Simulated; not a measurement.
Given this structure:

```
CELL_PARAMETERS angstrom
8.08331 0.00000 0.00000
-4.04165 7.00035 0.00000
0.00000 0.00000 6.64117
ATOMIC_POSITIONS crystal
Al 0.66667 0.33333 0.02132
Al 0.15678 0.31357 0.99577
Al 0.68643 0.84322 0.99577
Al 0.15678 0.84322 0.99577
Al 0.33002 0.16501 0.50646
Al 0.83499 0.16501 0.50646
Al 0.33333 0.66667 0.46704
Al 0.83499 0.66998 0.50646
As 0.66667 0.33333 0.60935
As 0.16970 0.33940 0.60609
As 0.66060 0.83030 0.60609
As 0.16970 0.83030 0.60609
As 0.33412 0.16706 0.11598
As 0.83294 0.16706 0.11598
As 0.33333 0.66667 0.05640
As 0.83294 0.66588 0.11598
H 0.00000 0.00000 0.98638
```

Characterise the structure given above.

Its composition is Al₈As₈H. The atoms follow space group P3m1 (No. 156); the Bravais lattice is primitive hexagonal. Counting shared atoms by their share gives 8 Al, 8 As, 1 H, or 17 atoms. The polyhedra are AlAs4 tetrahedra; they share corners. The coordination shell of Al holds four As in a distorted tetrahedral arrangement at 2.41 to 2.74 Å. Each As atom has four Al in a distorted tetrahedral arrangement at 2.41 to 2.74 Å around it. The bonds build a three-dimensional framework; H atoms stand without bonds in the drawing.

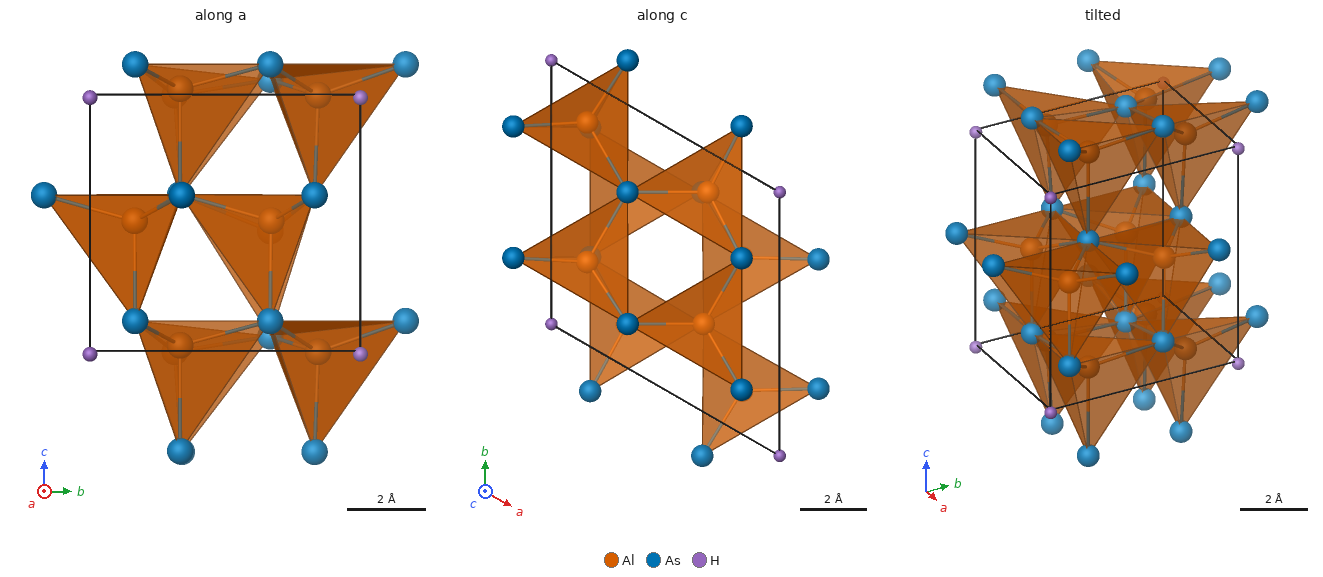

Shown here is a polyhedral view of the crystal, taken along the a axis, along the c axis and slightly off an axis. One conventional unit cell is framed, with atoms on its boundary repeated. Some atoms of the next cells are drawn as well.

The starting point was a structure listed in the Materials Project, repeated into a supercell with a point defect put in. The atoms were relaxed in a fixed cell with DFT PBE, scalar-relativistic, plane waves, PAW.

The PBE relaxation behind this (17 atoms in its input) took 3 s (wall time) on 4 threads of Arm Neoverse V2, with a peak memory of 0.52 GiB. Command: `dft run input.yaml --threads 4 --pin off --max-ram 10240MiB --backend cpu --events-out ev --progress --plain --runs-dir out`. The host was shared, and the program was a development build.
